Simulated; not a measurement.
## Nudged elastic band, with input and output: Mg8HO8 (charge +1) (part 3 of 3)

Continued. System: Mg8HO8 (defect cell, 17 atoms in the cell, total charge +1). Method: DFT PBE, scalar-relativistic, plane waves, PAW, no spin polarisation; cutoff 420 eV, 2×2×2 k-mesh, Gaussian smearing of 0.05 eV. The structure derives from an entry of the Crystallography Open Database. It belongs to a series of runs on one base structure; here: band between the two ends.

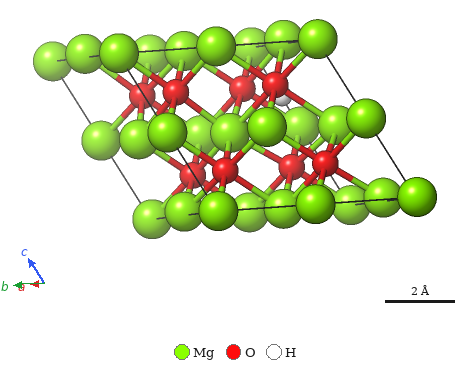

*The input geometry (ball-and-stick view of the cell of the calculation, seen at an oblique angle).*

## Output, continued
```
  k-point 7: bands = ["-64.1663", "-64.1649", "-64.0969", "-64.0865", "-63.6737", "-63.6715", "-63.6705", "-63.6685", "-30.9850", "-30.9739", "-30.9616", "-30.9434", "-30.9387", "-30.8967", "-30.8876", "-30.8860", "-30.8317", "-30.8295", "-30.8209", "-30.8139", "-30.4616", "-30.4594", "-30.4579", "-30.4556", "-30.4521", "-30.4499", "-30.4272", "-30.4250", "-30.4199", "-30.4179", "-30.4078", "-30.4056", "-9.9400", "-8.4656", "-8.3855", "-7.8525", "-7.6287", "-7.4777", "-7.2703", "-7.2586", "1.4334", "4.1372", "4.2787", "4.4912", "4.6263", "4.6344", "5.1248", "5.5972", "5.9330", "6.1308", "6.2603", "6.4066", "6.5656", "6.6186", "6.7740", "6.9581", "6.9902", "7.0174", "7.2180", "7.3332", "7.7614", "7.9506", "7.9650", "8.0156", "14.1945", "15.4006", "16.9132", "17.7922", "17.8364", "17.8499", "17.9285", "18.0484", "19.3690", "19.5064", "19.8354", "19.8522", "19.9044", "20.0675", "20.6747", "20.8675", "21.0276"]
this run last wrote the band of iteration 11 to [file]
--- NEB band (7 images, 11 band iterations, 625 SCF iterations) ---
  forward barrier  = 0.354566 eV
  backward barrier = 0.354546 eV
  lagrangian_above_aufbau_ev (what the smearing adds, to first order; not taken off the barriers): saddle image +0.000000 eV, end points +0.000000 and +0.000000 eV
  climbing image's point = a first-order saddle point (lowest curvatures found: -7.24 and 1.63 eV/Å²)
  energies are F+E_penalty+E_count in eV, relative to image 0
  image     s (Å)  Δ vs image 0  max|band force component| (eV/Å)
      0    0.0000      0.000000                                 —
      1    0.5261      0.097268                          1.134e-2
  *   2    1.0521      0.354566                          8.657e-3
      3    1.6065      0.090452                          2.144e-2
      4    2.1609      0.008180                          9.878e-3
      5    2.7153      0.085698                          3.616e-3
      6    3.2700      0.000020                                 —
  saddle-point geometry (image 2):
  cell:  # Å, volume = 149.3433 Å³
    - [0.0, 4.211, 4.211]
    - [4.211, 0.0, 4.211]
    - [4.211, 4.211, 0.0]
  atoms:
    - { symbol: Mg, position: [0.018348767993214266, -0.0026487170921439263, -0.0030225909665779725] }
    - { symbol: O, position: [0.256600848799311, 0.2572726287832845, 0.24796858701190505] }
    - { symbol: Mg, position: [0.005213474705956258, 0.00669721817193927, 0.498863134479911] }
    - { symbol: O, position: [0.3014766523086204, 0.21242961501958502, 0.7478816252249023] }
    - { symbol: Mg, position: [0.011772335565286507, 0.5021046027456737, 0.004953286026363968] }
    - { symbol: O, position: [0.25678246757824014, 0.7473401534311739, 0.26028283300031674] }
    - { symbol: Mg, position: [0.01179941571406401, 0.5020574788744046, 0.4908513480688386] }
    - { symbol: O, position: [0.256773558217652, 0.7473279905110632, 0.7453052633842017] }
    - { symbol: Mg, position: [0.5116421820292805, 0.002104309224694678, 0.034790046166012834] }
    - { symbol: O, position: [0.7666070782429273, 0.25705095610734313, 0.23545171378373397] }
    - { symbol: Mg, position: [0.5116790609000821, 0.0019424229474597765, 0.4613143210856309] }
    - { symbol: O, position: [0.7665955154439528, 0.25705613248554204, 0.7506025534902229] }
    - { symbol: Mg, position: [0.5070065775492003, 0.5088376867370672, -0.0030345461762433246] }
    - { symbol: O, position: [0.7668470196820185, 0.7469840911269665, 0.24792742402739332] }
    - { symbol: Mg, position: [0.5164665165554141, 0.49550083426186947, 0.4988684886971593] }
    - { symbol: O, position: [0.7218059004063391, 0.7920292973686403, 0.7479073676160739] }
    - { symbol: H, position: [0.5117906249751074, 0.0025071659621028197, 0.747730838413488] }
```

## The last band as extended XYZ (Å, eV, eV/Å)
```
17
Lattice="0.0000 4.2110 4.2110 4.2110 0.0000 4.2110 4.2110 4.2110 0.0000" Properties=species:S:1:pos:R:3:forces:R:3 image=0 energy=-19977.43698
Mg   -0.0403    0.0413   -0.0076    0.0009  -0.0009   0.0005
O     2.0742    2.1378    2.1200   -0.0009   0.0010   0.0014
Mg    2.0966    2.1155    0.0072    0.0025  -0.0025  -0.0025
O     4.1877    4.2353    2.1272   -0.0005   0.0007  -0.0004
Mg    2.1114    0.0413    2.1440   -0.0005  -0.0009  -0.0007
O     4.1947    2.1378    4.2405   -0.0014   0.0009   0.0007
Mg    4.1707    2.1006    2.1440    0.0009   0.0005  -0.0008
O     6.2852    4.2283    4.2405   -0.0009   0.0014   0.0007
Mg    0.0118    2.2694    2.0920    0.0006   0.0038  -0.0008
O     2.1013    4.2321    4.2134    0.0012   0.0012  -0.0012
Mg    1.9427    4.2002    2.0920   -0.0039  -0.0006  -0.0008
O     4.1909    6.3217    4.2134   -0.0011  -0.0012  -0.0012
Mg    2.0814    2.1306    4.2333    0.0000   0.0000  -0.0001
O     4.1600    4.2631    6.3657    0.0017  -0.0018  -0.0016
Mg    4.2227    4.2003    4.3717    0.0007  -0.0007   0.0045
O     6.3125    6.3216    6.3349    0.0009  -0.0009   0.0010
H     3.6206    4.8025    2.6934    0.0000  -0.0002   0.0011
17
Lattice="0.0000 4.2110 4.2110 4.2110 0.0000 4.2110 4.2110 4.2110 0.0000" Properties=species:S:1:pos:R:3:forces:R:3 image=1 energy=-19977.33971
Mg   -0.0299    0.0508    0.0283    0.0029  -0.0024  -0.0222
O     2.0905    2.1417    2.1547   -0.0266   0.0249  -0.0027
Mg    2.1100    2.1217    0.0341   -0.0049   0.0068  -0.0122
O     4.1601    4.2830    2.1612    0.0549  -0.0554   0.0086
Mg    2.1215    0.0569    2.1611    0.0041  -0.0038  -0.0043
O     4.2156    2.1563    4.2537   -0.0202   0.0049   0.0142
Mg    4.1749    2.1103    2.1609    0.0047  -0.0028  -0.0036
O     6.2867    4.2274    4.2536   -0.0059   0.0202   0.0142
Mg    0.0718    2.3256    2.1402   -0.0346   0.0175  -0.0135
O     2.0777    4.2268    4.2697   -0.0031   0.0197  -0.0191
Mg    1.9064    4.1606    2.1393   -0.0183   0.0317  -0.0090
O     4.2162    6.3652    4.2696   -0.0195   0.0031  -0.0178
Mg    2.1065    2.1257    4.2780   -0.0141   0.0127   0.0002
O     4.1573    4.2856    6.3688   -0.0207   0.0208   0.0002
Mg    4.1867    4.2558    4.2983    0.0018   0.0005   0.0150
O     6.3961    6.2578    6.3724   -0.0536   0.0543   0.0003
H     3.4617    4.9813    2.2841    0.1532  -0.1526   0.0518
17
Lattice="0.0000 4.2110 4.2110 4.2110 0.0000 4.2110 4.2110 4.2110 0.0000" Properties=species:S:1:pos:R:3:forces:R:3 image=2 energy=-19977.08241
Mg   -0.0239    0.0645    0.0661    0.0080  -0.0060  -0.0002
O     2.1276    2.1247    2.1639   -0.0035  -0.0002  -0.0012
Mg    2.1289    2.1227    0.0502    0.0085  -0.0069   0.0011
O     4.0439    4.4188    2.1641    0.0016   0.0018   0.0026
Mg    2.1352    0.0704    2.1639    0.0029   0.0015  -0.0035
O     4.2431    2.1774    4.2284   -0.0019   0.0042  -0.0034
Mg    4.1811    2.1167    2.1639    0.0006  -0.0025  -0.0024
O     6.2855    4.2198    4.2283   -0.0047   0.0024  -0.0039
Mg    0.1554    2.3010    2.1634   -0.0051  -0.0031   0.0041
O     2.0739    4.2197    4.3106    0.0031   0.0048   0.0012
Mg    1.9508    4.0973    2.1629    0.0024  -0.0016   0.0064
O     4.2433    6.3889    4.3106   -0.0047  -0.0037   0.0004
Mg    2.1299    2.1222    4.2777   -0.0058   0.0052  -0.0046
O     4.1896    4.2732    6.3747   -0.0005   0.0005  -0.0013
Mg    4.1873    4.2756    4.2614   -0.0018   0.0009   0.0013
O     6.4847    6.1890    6.3748   -0.0013   0.0052   0.0055
H     3.1593    5.3038    2.1657    0.0021  -0.0026  -0.0023
17
Lattice="0.0000 4.2110 4.2110 4.2110 0.0000 4.2110 4.2110 4.2110 0.0000" Properties=species:S:1:pos:R:3:forces:R:3 image=3 energy=-19977.34653
Mg    0.0014    0.0603    0.0637    0.0152  -0.0184   0.0011
O     2.1598    2.1112    2.1570    0.0079  -0.0094  -0.0092
Mg    2.1271    2.1429    0.0899    0.0063   0.0057   0.0153
O     4.1382    4.3441    2.1600    0.0457  -0.0446  -0.0014
Mg    2.1412    0.0766    2.1597    0.0004  -0.0028   0.0030
O     4.2424    2.1688    4.2526   -0.0037  -0.0149   0.0117
Mg    4.1951    2.1302    2.1591    0.0081   0.0037   0.0035
O     6.3146    4.2410    4.2526    0.0115  -0.0023   0.0099
Mg    0.1971    2.2363    2.1336    0.0153  -0.0581  -0.0242
O     2.1028    4.2442    4.2656    0.0148  -0.0008  -0.0250
Mg    2.0368    4.0722    2.1302    0.0506  -0.0033  -0.0081
O     4.2387    6.3805    4.2657   -0.0023  -0.0179  -0.0213
Mg    2.1368    2.1350    4.2376    0.0020   0.0010  -0.0218
O     4.2283    4.2564    6.3630    0.0193  -0.0272  -0.0105
Mg    4.2064    4.2755    4.2413    0.0172  -0.0084  -0.0021
O     6.3678    6.3295    6.3714   -0.0587   0.0367   0.0084
H     2.8465    5.6342    2.3298   -0.1497   0.1611   0.0708
17
Lattice="0.0000 4.2110 4.2110 4.2110 0.0000 4.2110 4.2110 4.2110 0.0000" Properties=species:S:1:pos:R:3:forces:R:3 image=4 energy=-19977.42880
Mg    0.0236    0.0456    0.0152   -0.0043   0.0119   0.0101
O     2.1590    2.1362    2.1596   -0.0004   0.0040  -0.0015
Mg    2.0826    2.1966    0.1805    0.0144   0.0027  -0.0200
O     4.2252    4.2742    2.1173   -0.0173   0.0229   0.0099
Mg    2.1453    0.0784    2.1402    0.0043   0.0025   0.0112
O     4.2424    2.1610    4.2389   -0.0020   0.0133   0.0038
Mg    4.2051    2.1400    2.1419    0.0001   0.0060   0.0048
O     6.3327    4.2553    4.2399   -0.0007   0.0072   0.0026
Mg    0.1693    2.1875    2.0841   -0.0072   0.0233   0.0114
O     2.1245    4.2819    4.2146    0.0024   0.0056   0.0062
Mg    2.1076    4.1481    2.1004   -0.0220  -0.0078  -0.0068
O     4.2005    6.3663    4.1978    0.0152   0.0088   0.0198
Mg    2.1474    2.1400    4.1989   -0.0041   0.0055   0.0108
O     4.2442    4.2543    6.3268   -0.0024   0.0072   0.0046
Mg    4.2198    4.2757    4.2149    0.0022   0.0074   0.0057
O     6.3335    6.3719    6.3290    0.0148  -0.0031   0.0119
H     2.7040    5.8793    2.7355    0.0071  -0.1172  -0.0847
17
Lattice="0.0000 4.2110 4.2110 4.2110 0.0000 4.2110 4.2110 4.2110 0.0000" Properties=species:S:1:pos:R:3:forces:R:3 image=5 energy=-19977.35128
Mg    0.0034    0.0235    0.0025   -0.0015  -0.0021  -0.0009
O     2.1690    2.1446    2.1681    0.0010  -0.0013   0.0006
Mg    2.0553    2.1381    0.2080   -0.0002  -0.0050   0.0004
O     4.2372    4.2539    2.1080   -0.0002  -0.0025   0.0008
Mg    2.1311    0.0736    2.1301   -0.0021   0.0016  -0.0014
O     4.2378    2.1435    4.2371   -0.0002  -0.0042   0.0001
Mg    4.1968    2.1457    2.1477    0.0001  -0.0020  -0.0008
O     6.3196    4.2441    4.2346    0.0009  -0.0046  -0.0006
Mg    0.2093    2.1379    2.0548   -0.0026  -0.0038  -0.0014
O     2.1088    4.2539    4.2363    0.0014  -0.0030   0.0003
Mg    2.1332    4.2193    2.1324    0.0026   0.0028   0.0026
O     4.1457    6.3564    4.1449    0.0040  -0.0039   0.0039
Mg    2.1488    2.1457    4.1960   -0.0024  -0.0021   0.0006
O     4.2355    4.2440    6.3189   -0.0008  -0.0049   0.0001
Mg    4.2158    4.2639    4.2150    0.0003  -0.0038   0.0000
O     6.3116    6.3536    6.3113    0.0019  -0.0029  -0.0017
H     2.7933    6.4036    2.7924   -0.0024   0.0417  -0.0029
17
Lattice="0.0000 4.2110 4.2110 4.2110 0.0000 4.2110 4.2110 4.2110 0.0000" Properties=species:S:1:pos:R:3:forces:R:3 image=6 energy=-19977.43696
Mg    0.0072    0.0100    0.0073    0.0062   0.0060   0.0061
O     2.1555    2.1586    2.1557   -0.0017  -0.0018  -0.0017
Mg    2.0928    2.0955    0.1620   -0.0003   0.0002  -0.0021
O     4.2414    4.2441    2.1212    0.0006   0.0013  -0.0013
Mg    2.0926    0.1653    2.0927   -0.0001  -0.0032  -0.0001
O     4.2413    2.1238    4.2415    0.0009  -0.0013   0.0009
Mg    4.2040    2.1478    2.1450    0.0060  -0.0019  -0.0017
O     6.3358    4.2171    4.2143   -0.0016  -0.0031  -0.0031
Mg    0.1618    2.0955    2.0930   -0.0021   0.0002  -0.0003
O     2.1210    4.2441    4.2415   -0.0013   0.0013   0.0006
Mg    2.1449    4.2067    2.1450   -0.0013   0.0056  -0.0013
O     4.2145    6.3386    4.2146   -0.0036  -0.0015  -0.0036
Mg    2.1449    2.1478    4.2041   -0.0016  -0.0019   0.0060
O     4.2142    4.2171    6.3360   -0.0031  -0.0032  -0.0016
Mg    4.2342    4.2369    4.2343    0.0008   0.0009   0.0008
O     6.3385    6.3410    6.3387   -0.0133  -0.0108  -0.0132
H     2.6934    6.9086    2.6936    0.0157   0.0133   0.0156
```

This output came from the following input.

## Input file
```yaml
crystal:
  lattice:
    - [0.0, 4.211, 4.211]
    - [4.211, 0.0, 4.211]
    - [4.211, 4.211, 0.0]
  atoms:
    - { symbol: Mg, position: [0.00877394, -0.01059021, 0.00103107] }
    - { symbol: O, position: [0.25927213, 0.24417758, 0.24839677] }
    - { symbol: Mg, position: [0.00309432, -0.00139168, 0.49927084] }
    - { symbol: O, position: [0.25822025, 0.24692337, 0.74754765] }
    - { symbol: Mg, position: [0.00876687, 0.50036678, 0.0010397] }
    - { symbol: O, position: [0.25927126, 0.7477387, 0.24839619] }
    - { symbol: Mg, position: [0.00876651, 0.50036787, 0.4900708] }
    - { symbol: O, position: [0.25927126, 0.74773847, 0.74483785] }
    - { symbol: Mg, position: [0.51644799, -0.01966154, 0.02247012] }
    - { symbol: O, position: [0.75329425, 0.24727886, 0.25171795] }
    - { symbol: Mg, position: [0.51644485, -0.01965522, 0.48099289] }
    - { symbol: O, position: [0.75329085, 0.24727732, 0.74795337] }
    - { symbol: Mg, position: [0.50848533, 0.49681869, -0.00253057] }
    - { symbol: O, position: [0.76808183, 0.74359078, 0.24428825] }
    - { symbol: Mg, position: [0.51642591, 0.52173737, 0.48104024] }
    - { symbol: O, position: [0.75326496, 0.75109785, 0.74794155] }
    - { symbol: H, position: [0.46013798, 0.1794762, 0.68032591] }
total_charge: 1
basis:
  ecutwfc: 420.0
kpoints:
  mp_grid: { grid: [2, 2, 2] }
hamiltonian:
  xc: pbe
scf:
  occupations: { method: gaussian, width: 0.05 }
  lower_state_search: "off"
neb:
  images: 5
  f_tol: 0.03
  initial_path: idpp
  max_iterations: 62
  spring: 2.0
  final_atoms:
    - { symbol: Mg, position: [0.00120954, 0.00053288, 0.00117077] }
    - { symbol: O, position: [0.25632185, 0.25559375, 0.25628234] }
    - { symbol: Mg, position: [0.01955074, 0.01891054, 0.47807257] }
    - { symbol: O, position: [0.25218811, 0.25153458, 0.75568079] }
    - { symbol: Mg, position: [0.01964104, 0.47732737, 0.01960488] }
    - { symbol: O, position: [0.25219318, 0.75504867, 0.2521564] }
    - { symbol: Mg, position: [0.01055656, 0.49883552, 0.49949108] }
    - { symbol: O, position: [0.24882316, 0.75196398, 0.75261983] }
    - { symbol: Mg, position: [0.4781149, 0.01890693, 0.01951091] }
    - { symbol: O, position: [0.75571846, 0.25153401, 0.25215075] }
    - { symbol: Mg, position: [0.49951375, 0.00987441, 0.49947481] }
    - { symbol: O, position: [0.75263812, 0.24822327, 0.75259844] }
    - { symbol: Mg, position: [0.49952875, 0.49883427, 0.01051818] }
    - { symbol: O, position: [0.75265848, 0.75196296, 0.2487875] }
    - { symbol: Mg, position: [0.50309562, 0.50244418, 0.50305844] }
    - { symbol: O, position: [0.7529242, 0.7523424, 0.75289115] }
    - { symbol: H, position: [0.82032655, -0.1806705, 0.82027508] }
  order_check: true
```

Launched with:
```bash
dft run input.yaml --threads 1 --pin off --max-ram 3072MiB --backend cpu --events-out ev --progress --plain --runs-dir out
```

## Results in brief

- outcome: converged
- highest image above the start: 0.355 eV
- highest image above the end: 0.354 eV
- electrons treated: 128
- hardware: 1 thread of Arm Neoverse N1, 24 GiB of memory available, shared host
- wall time: 12 min
- peak memory: 0.65 GiB

## Remarks

The k-point mesh may be coarse for a cell of this size, so the results may not be converged.
